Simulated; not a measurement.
```yaml
crystal:
  lattice:
    - [3.13680, 0.00000, 0.00000]
    - [-1.56840, 2.71655, 0.00000]
    - [0.00000, 0.00000, 18.36590]
  atoms:
    - { symbol: W, position: [0.00000, 0.00000, 0.00000] }
    - { symbol: W, position: [0.66667, 0.33333, 0.33333] }
    - { symbol: W, position: [0.33333, 0.66667, 0.66667] }
    - { symbol: S, position: [0.33333, 0.66667, 0.24767] }
    - { symbol: S, position: [0.00000, 0.00000, 0.58100] }
    - { symbol: S, position: [0.66667, 0.33333, 0.91433] }
    - { symbol: S, position: [0.66667, 0.33333, 0.08363] }
    - { symbol: S, position: [0.33333, 0.66667, 0.41697] }
    - { symbol: S, position: [0.00000, 0.00000, 0.75030] }
```

Space group R3m; not relaxed (largest force 0.6 eV/Å).

The calculation used Kohn-Sham DFT of a periodic cell, LDA, built-in PAW.

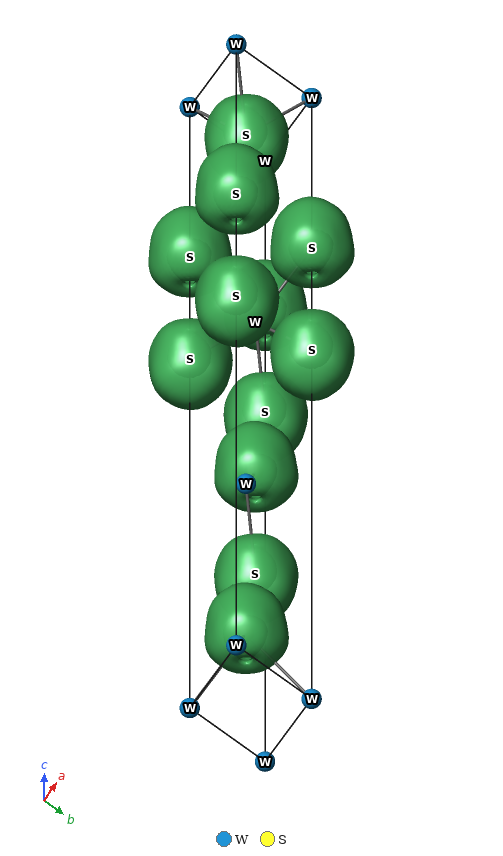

WS2. Isosurface of the ELF at 0.7 (green), seen at an oblique angle. Core shells and regions of very low density are left out. Sticks mark near contacts.

**What do the ELF domains correspond to?**

At this value the surface marks out six regions wrapped around S (the valence shell of each), counted in one cell of 9 atoms. Regions shared between cells count once.

Values along some short contacts:
W–S (2.37 Å): the ELF peaks at about 0.85 in the valence shell of S, 0.8 Å from its nucleus, and is about 0.50 at the midpoint.

**Does the calculation make it a metal, or give it a gap?**

It is gapped, with a Kohn–Sham gap of 0.96 eV on the k-point mesh, an upper bound to the gap of this method.

Time and hardware: the LDA single point behind this (3 atoms in its input) took 6.3 s on 2 threads of Arm Neoverse V2, with a peak memory of 0.4 GiB. Launch command: `dft run input.yaml --threads 2 --pin off --max-ram 5632MiB --backend cpu --events-out ev --progress --plain --runs-dir out`. The host was shared with other jobs. The program was a development build.
